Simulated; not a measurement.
# FeO: what the fields show

Input file:

```
crystal:
  lattice:
    - [2.6281662533, -1.6021035014, 0.0]
    - [2.6281662533, 1.6021035014, 0.0]
    - [-2.699659053, 0.0, 10.160117218]
  atoms:
    - { symbol: Fe, position: [0.5, 0.5, 0.25], spin: 4.0 }
    - { symbol: Fe, position: [0.0, 0.0, 0.0], spin: 4.0 }
    - { symbol: O, position: [0.75, 0.75, 0.125] }
    - { symbol: O, position: [0.25, 0.25, 0.375] }
    - { symbol: Fe, position: [0.5, 0.5, 0.75], spin: -4.0 }
    - { symbol: Fe, position: [0.0, 0.0, 0.5], spin: -4.0 }
    - { symbol: O, position: [0.75, 0.75, 0.625] }
    - { symbol: O, position: [0.25, 0.25, 0.875] }
basis:
  ecutwfc: 420
kpoints:
  mp_grid: { grid: [16, 16, 4] }
hamiltonian:
  xc: pbe
scf:
  occupations: { method: gaussian, width: 0.1 }
  lower_state_search: "off"
output:
  forces: true
  stress: true
  eigenvalues: true
  populations: true
  write_density: true
  write_potential: true
  elf: true
  volumetric_format: npy
magnetization:
  spin_polarized: true
```

Command:

```sh
dft run input.yaml --threads 1 --pin off --max-ram 2560MiB --backend cpu --events-out ev --progress --plain --runs-dir out
```

Below, planes, directions and counts refer to the cell of the magnetic structure (a = 5.26 Å, b = 3.20 Å, c = 10.48 Å, α = 90.00°, β = 104.12°, γ = 90.00°).

Space group I4/mmm (the run itself found C2/m); a cell that goes back to a database of computed crystals (as listed there, or changed since), not necessarily the ambient phase; not relaxed (largest force 0.7 eV/Å); computed pressure about −10 GPa in this cell; spin-polarised.

These are results of DFT PBE, scalar-relativistic, plane waves, PAW, not measurements.

In a PAW calculation such maps are meaningful between the atoms, not at the nuclei.

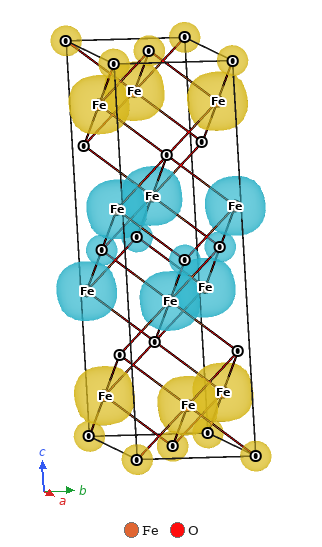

Figure 1. Isosurfaces of the spin density at +0.3 (yellow) and −0.3 e/Å³ (cyan), seen slightly off an axis. Sticks mark near contacts.

> Describe the spin distribution.

The largest spin moments sit on Fe: +3.3 μB (×4) and −3.3 μB (×4) in one cell of 16 atoms, with smaller moments on O (±0.29 μB): antiferromagnetic in this solution, which needn't be the ground state, with some nearest magnetic neighbours parallel and some opposed. The cell of the calculation (8 atoms) carries 0.0 μB of net spin moment.

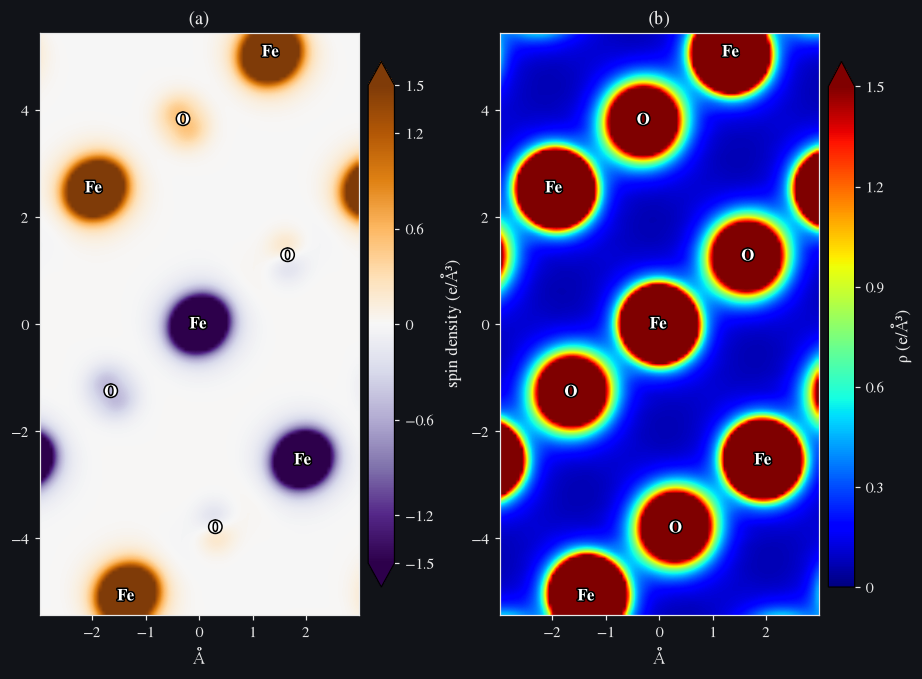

Figure 2. (a) spin density (up minus down); (b) valence electron density on the (010) plane of the cell of the magnetic structure.

> What does the map show?

- The section cuts through Fe and O sites.
- Fe–O (2.08 Å): the density is about 0.48 e/Å³ at the midpoint.
- Between the atoms the lowest density in this plane is 0.07 e/Å³.

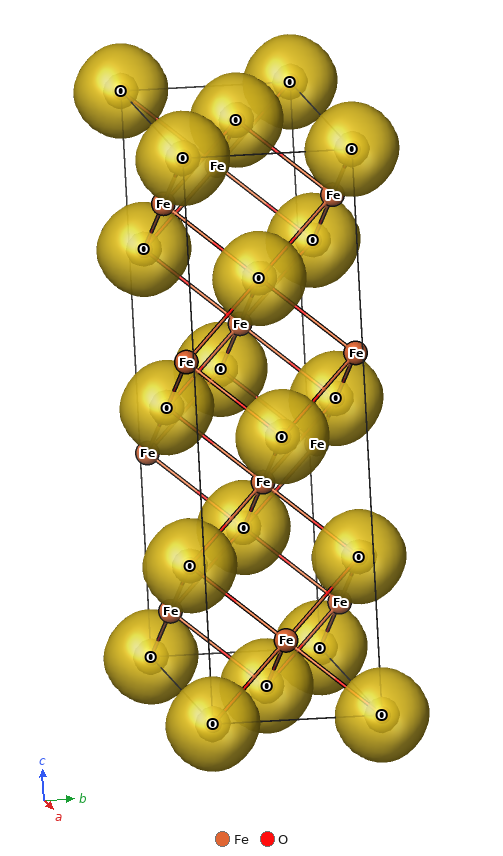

Figure 3. Isosurface of the electron localisation function at 0.65 (yellow), seen slightly off an axis. Only the valence region is drawn (cores and ρ < 0.01 e/Å³ removed). Sticks mark near contacts.

> Where are the electrons localised?

At this value the surface marks out eight regions wrapped around O (the valence shell of each), counted in one cell of 16 atoms. Any copies at cell faces, edges or corners count once. Profiles from the grid: Fe–O (2.08 Å): the ELF peaks at about 0.80 in the valence shell of O, 0.6 Å from its nucleus, and is about 0.15 at the midpoint (no localised pair shows between them). Fe–O (2.27 Å): the ELF peaks at about 0.80 in the valence shell of O, 0.6 Å from its nucleus, and is about 0.15 at the midpoint (no shared electron pair shows on this line).

> Does the calculation make it a metal, or give it a gap?

It has no gap at the Fermi level in this calculation; for some compounds with open d or f shells that is a failure of the functional, or of the magnetic order tried, and not a property.

Time and hardware: the PBE single point behind this (8 atoms in its input) took 2.1 min (wall time) on one thread of Intel Xeon at 2.6 GHz (Ice Lake), with a peak memory of 1.7 GiB. The host was shared, so the time is rough. The program was a development build.
